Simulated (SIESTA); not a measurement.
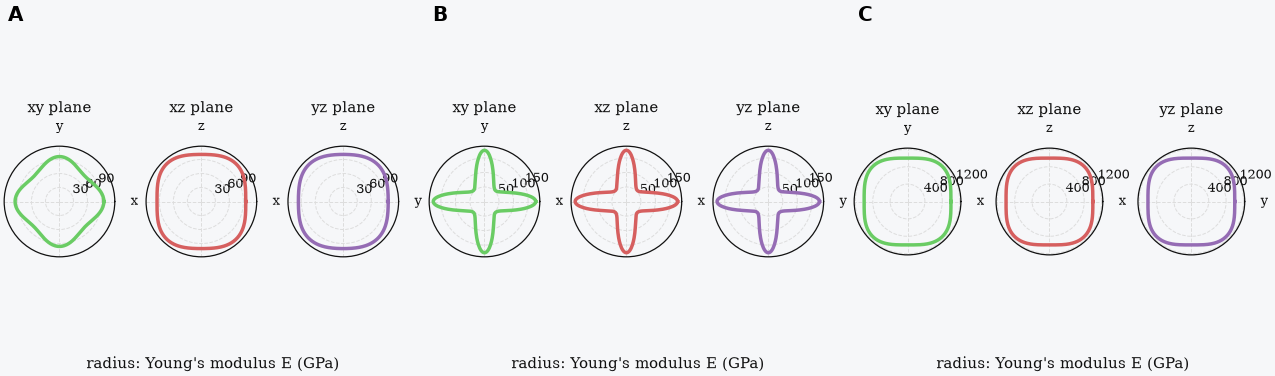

Each panel shows the Young's modulus as a function of direction in the xy, xz and yz planes for one of these solids: C, Fd-3m (No. 227), 5.7 Å³/atom; GeSe, Fm-3m (No. 225), 22.3 Å³/atom; ZnO, P6_3mc (No. 186), 11.8 Å³/atom.

Computed with SIESTA 5.4.2: DFT in numerical atomic orbitals with pseudopotentials, no spin polarisation; elastic constants in Voigt order on the axes of the given cell. Level: PBEsol.

**Match the panels to the solids.**

A is ZnO (E along x, y, z: 95.1, 96.2, 101 GPa); B is GeSe (E along x, y, z: 176, 176, 176 GPa); C is C (E along x, y, z: 999, 999, 999 GPa).

For ZnO, limits of the calculation: short basis over semicore shells; valence orbitals made in semicore potential.

Run times: 3 timed runs behind this (PBEsol elastic-constant; inputs of 2 to 4 atoms) took 11 to 19 min of wall time each, on one thread of Arm Neoverse V2 or Intel Xeon Platinum 8259CL (Skylake/Cascade Lake). The hosts were shared, so the times are rough.
